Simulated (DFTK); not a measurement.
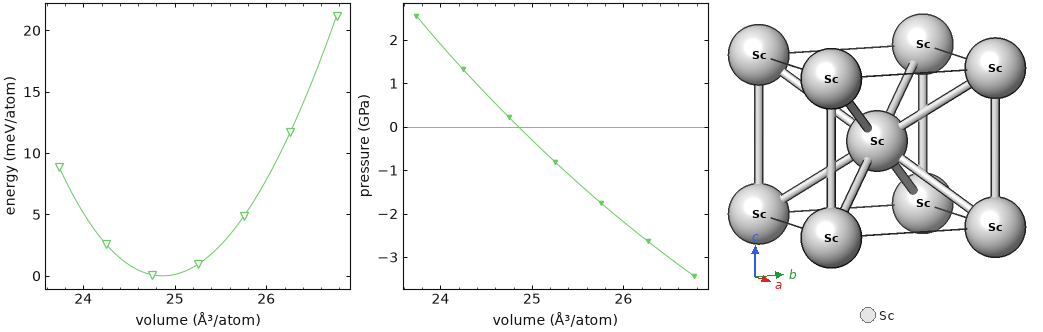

Calculation (DFTK 0.8.2): plane-wave DFT, no spin polarisation; energies at scaled volumes of the given cell, shape and fractions fixed, counted from the fit's minimum, third-order Birch-Murnaghan fit. Level: PBE.

- k mesh: 10×10×10
- occupations: Fermi–Dirac
- smearing width: 0.05 eV
- potentials: dojo.nc.sr.pbe.v0_4_1.standard
- wave cutoff: 1061 eV

Cell as given: a = 3.210 Å, b = 3.210 Å, c = 3.210 Å, α = 106.64°, β = 106.64°, γ = 115.29°; 1 atom.

**Figure.** Energy and pressure against volume for Sc, space group I4/mmm (No. 139). The conventional cell is drawn beside the plot.

A third-order Birch–Murnaghan fit gives V0 = 24.87 Å³/atom, B0 = 51.7 GPa and B′ = 3.0. The energy is 8.83 meV/atom at volume 23.74 Å³/atom and 21.18 meV/atom at 26.77 Å³/atom; the lowest computed point is at volume 24.75 Å³/atom (0.10 meV/atom). The pressure falls from 2.55 GPa at volume 23.74 Å³/atom to −3.43 GPa at 26.77 Å³/atom, and changes sign near 24.86 Å³/atom.

Limits of the calculation: the atomic fractions, and in a volume scan the shape, are frozen while scaling, which makes layered, chain and framework solids too stiff.

Input of the run:
```
using DFTK
using PseudoPotentialData
using Unitful, UnitfulAtomic
using LinearAlgebra, Printf
include("save.jl")
disable_threading()

# lattice vectors are the columns
lattice = austrip(1u"Å") * [ -1.9172054859   1.9172054859   1.9172054859;
             1.9172054859  -1.9172054859   1.9172054859;
                 1.717603       1.717603      -1.717603]
symbols   = [:Sc]
positions = [[0.0, 0.0, 0.0]]
pseudopotentials = PseudoFamily("dojo.nc.sr.pbe.v0_4_1.standard.upf")
elements = Dict(s => ElementPsp(s, pseudopotentials) for s in unique(symbols))
atoms    = [elements[s] for s in symbols]

build_model(lattice, positions; symmetries=true) =
    model_DFT(lattice, atoms, positions;
              functionals=PBE(),
              temperature=austrip(0.05u"eV"),
              smearing=Smearing.FermiDirac(),
              symmetries)
Ecut  = 39.0  # hartree
kgrid = [10, 10, 10]
tol   = 1e-6
to_GPa = ustrip(uconvert(u"GPa", 1u"hartree/bohr^3"))

results["points"] = []
for scale in [0.94, 0.96, 0.98, 1.0, 1.02, 1.04, 1.06]
    println("\n=== scale = ", scale)
    model = build_model(cbrt(scale) * lattice, positions)
    basis = PlaneWaveBasis(model; Ecut, kgrid)
    t0 = time()
    scfres = self_consistent_field(basis;
                                   tol,
                                   nbandsalg=AdaptiveBands(model; n_bands_converge=10))
    seconds = time() - t0
    @printf "SCF: %d iterations, %.1f s\n" scfres.n_iter seconds
    forces = compute_forces_cart(scfres)
    stress = compute_stresses_cart(scfres)
    @printf "V = %.5f Å^3  F = %.8f Ha  max force = %.5f eV/Å  p = %.4f GPa\n" ustrip(auconvert(u"Å^3", model.unit_cell_volume)) scfres.energies.total ustrip(auconvert(u"eV/Å", maximum(norm, forces))) (-tr(stress) / 3 * to_GPa)
    push!(results["points"], save_scf!(scfres; forces, stress, d=Dict{String,Any}("seconds" => seconds, "n_matvec" => get(scfres, :n_matvec, 0))))
end

# third-order Birch-Murnaghan fit in x = V^(-2/3)
V = [0.94, 0.96, 0.98, 1.0, 1.02, 1.04, 1.06] * abs(det(lattice))
E = [p["total"] for p in results["points"]]
x = V .^ (-2 / 3)
c = [x .^ 0 x x .^ 2 x .^ 3] \ E
Δ = c[3]^2 - 3c[2] * c[4]
if Δ > 0
    x0 = (-c[3] + sqrt(Δ)) / 3c[4]
    B0 = 4 / 9 * x0^(7 / 2) * (2c[3] + 6c[4] * x0)
    @printf "V0 = %.4f Å^3  B0 = %.2f GPa\n" ustrip(auconvert(u"Å^3", x0^(-3 / 2))) B0 * to_GPa
end
```

Launched with:
```bash
julia --threads=1 run.jl
```

Run time: the PBE equation of state behind this needed 12 min of wall time on one thread of AMD EPYC 9R14 (Zen 4). The host was shared with other jobs, which can slow a run.
